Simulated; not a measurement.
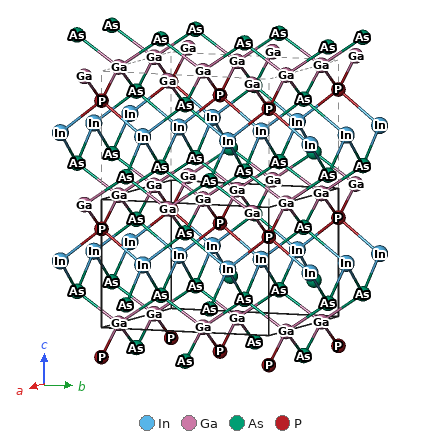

In₂Ga₂As₃P (space group Cmm2, No. 35). Coordinates: the geometry relaxed with DFT PBEsol, scalar-relativistic, plane waves, PAW.

Bonds are taken as As–Ga below 2.8 Å, As–In below 2.9 Å, Ga–P below 2.7 Å and In–P below 2.9 Å. The graph is simplified in the usual way: terminal and isolated atoms are pruned, two-connected atoms become edges.

Question: What kind of net remains, and which atoms are its nodes?

Answer: A uninodal 4-connected, three-periodic net: In, Ga, As and P are 4-connected nodes.

Question: Does the net have a name?

Answer: It is the dia net, known from diamond, zinc blende and cristobalite.

Question: Is the net interpenetrated?

Answer: It is a single net, without interpenetration.

Question: How many nodes does the smallest cycle have?

Answer: Six.

The simplified net, drawn on the atoms' positions. Nodes are coloured by element. Edges to nodes outside the piece are drawn as stubs.

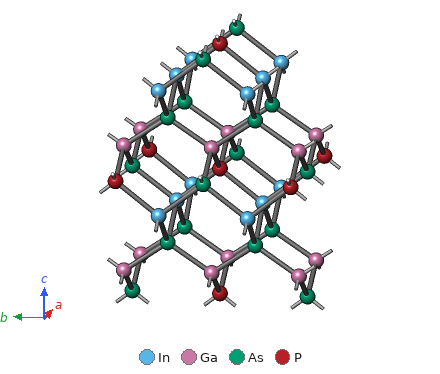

Timing: the PBEsol cell relaxation behind this (8 atoms in its input) took 8 min of wall time on one thread of Arm Neoverse V1, with a peak memory of 0.74 GiB. The host was shared with other jobs. The program was a development build.
